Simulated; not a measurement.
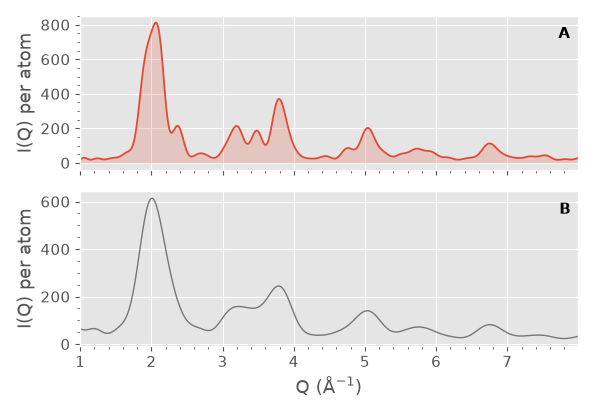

X-ray scattering of spheres cut from the crystal structure of Ca (P6_3/mmc, a = 3.902 Å, b = 3.902 Å, c = 12.809 Å, α = 90.00°, β = 90.00°, γ = 120.00°), calculated atom by atom with the Debye equation (B = 0.5 Å², no relaxation of the surface). Structure used: the geometry relaxed with the program, DFT PBE, scalar-relativistic, plane waves, PAW.

Question: The spheres are 20 and 36 Å across. Which curve is which?

Answer: curve A: 36 Å (575 atoms); curve B: 20 Å (93 atoms). Peak widths go roughly as 2π/D, so the largest sphere has the sharpest peaks.

Question: Index the main peaks of the largest sphere.

Answer: Q ≈ 2.06 Å⁻¹: 004 + 102; Q ≈ 2.37 Å⁻¹: 103; Q ≈ 3.20 Å⁻¹: 110; Q ≈ 3.48 Å⁻¹: 106; Q ≈ 3.79 Å⁻¹: 114 + 202.

Run time: the PBE cell relaxation behind this (4 atoms in its input) took 21 s of wall time on one thread (processor not recorded). The program was a development build.
